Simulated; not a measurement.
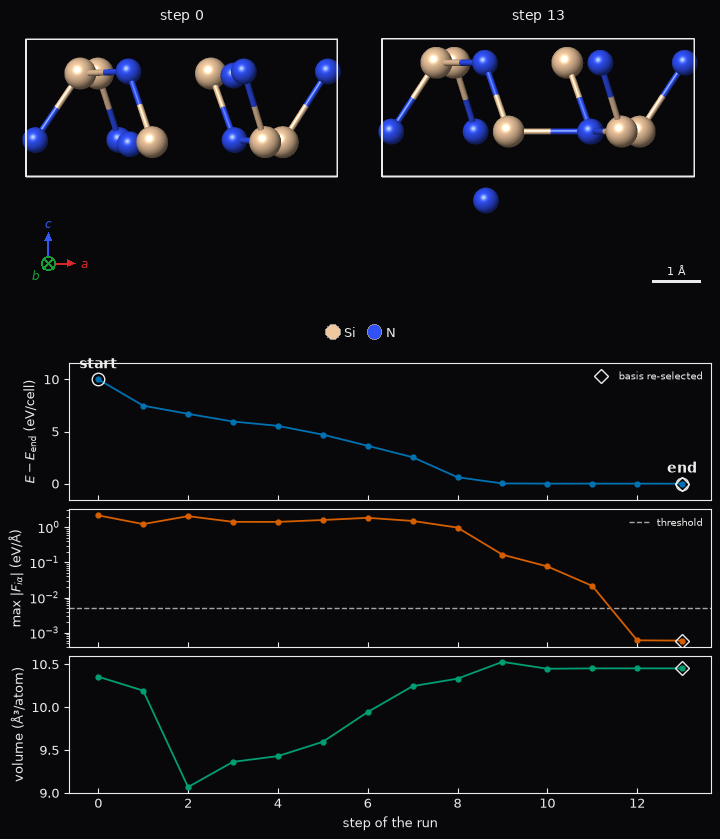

First and last geometry of a relaxation of a crystal of Si$_{3}$N$_{4}$ (built on the measured structure type), with the history of the run. The picture is a ball-and-stick view of the cell of the calculation, seen along the b axis.

Computed with an electronic-structure code, DFT, PBE-D3(BJ), plane waves, PAW. Settings: plane-wave cutoff 420 eV; k-point mesh 6 × 6 × 8; occupations fermi dirac; smearing width 0.02 eV; no spin polarisation; cell and atoms relaxed; force threshold 0.005 eV/Å.

### What do the curves and the structures tell?

It converged. After 12 accepted moves (13 points after the start) the energy has fallen by 10.005 eV per cell of the calculation. Largest force component: 2.2 eV/Å at the start, 0.0006 eV/Å at the end. The pressure goes from −6.36 to 0.04 GPa. The SCF was repeated once at an unchanged geometry on a basis and grid sized afresh for the cell, which shifted the energy by 4.1 meV per cell of the calculation at most. The largest moves relative to the cell, 1.19 Å, are those of N atoms. Largest moves by element: N 1.19 Å, Si 0.22 Å. The volume changes by +0.9 %, with a = b 7.595 → 7.619 Å (+0.3 %), c 2.902 → 2.911 Å (+0.3 %). Some distances before and after: N–Si 2.287 → 3.388 Å, N–Si 2.229 → 1.732 Å, N–Si 1.699 → 1.739 Å, N–Si 1.772 → 1.739 Å. New near contacts form: N–Si (2.23 → 1.73 Å). Bond angles that change, for instance: Si–N–Si 125.4° → 123.1°, Si–N–Si 120.9° → 123.1°. The space group (tolerance 0.01 Å) goes from P6_3 (No. 173) to P6_3/m (No. 176).

| step | E − E(0), meV/atom | largest force component, eV/Å | pressure, GPa | volume, Å³/atom | note |
| --- | --- | --- | --- | --- | --- |
| 0 | 0.00 | 2.1761 | -6.36 | 10.356 |  |
| 1 | -180.13 | 1.2313 | -7.72 | 10.194 |  |
| 2 | -236.45 | 2.0685 | 11.12 | 9.069 |  |
| 3 | -288.72 | 1.4260 | 2.21 | 9.363 |  |
| 4 | -318.65 | 1.4208 | 0.99 | 9.430 |  |
| 5 | -378.63 | 1.6084 | 2.84 | 9.597 |  |
| 6 | -455.19 | 1.8546 | 1.01 | 9.943 |  |
| 7 | -533.31 | 1.5130 | -1.46 | 10.246 |  |
| 8 | -670.38 | 0.9801 | 0.23 | 10.333 |  |
| 9 | -713.05 | 0.1663 | -1.72 | 10.529 |  |
| 10 | -714.19 | 0.0772 | 0.10 | 10.449 |  |
| 11 | -714.31 | 0.0216 | 0.01 | 10.453 |  |
| 12 | -714.32 | 0.0006 | 0.00 | 10.453 |  |
| 13 | -714.61 | 0.0006 | 0.04 | 10.453 | same geometry, new basis |

Run time: the PBE-D3(BJ) relaxation behind this (14 atoms in its input) took 90 s on one NVIDIA H100 GPU, with 2 threads of AMD EPYC 7R13 (Zen 3). The host was shared, so the time is rough. The program was a development build.
